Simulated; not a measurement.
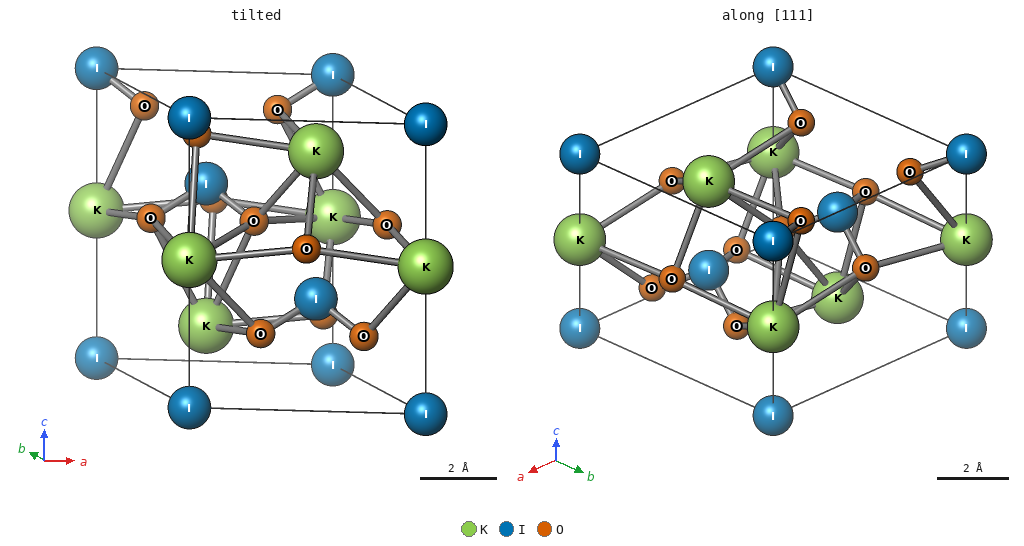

We look at a ball-and-stick model of the crystal slightly off an axis and along [111]. The conventional unit cell is outlined; an atom on or near a face, edge or corner is repeated at each equivalent position. Cell: a = 6.340 Å, b = 6.340 Å, c = 7.924 Å, α = 90.00°, β = 90.00°, γ = 120.00°.

This is KIO$_{3}$. Space group R3m (No. 160), lattice rhombohedral (trigonal R). It has 15 atoms to the cell (3 K, 3 I, 9 O). Taking every contact within bonding distance, one finds K 12, I 3 and O 5.

The structure comes from a structure as deposited in the Crystallography Open Database. Earlier steps of the study may have refined or changed the cell and positions. A calculation with the program used it as input.

At this level of theory the cell isn't at rest (compressed, at 6 GPa and force components up to 2.6 eV/Å), so its distances can differ from those at equilibrium, the more so the softer the solid.

Time and hardware: the run behind this (5 atoms in its input) needed 8.1 min of wall time on 2 threads (processor not recorded). The program was a development build.
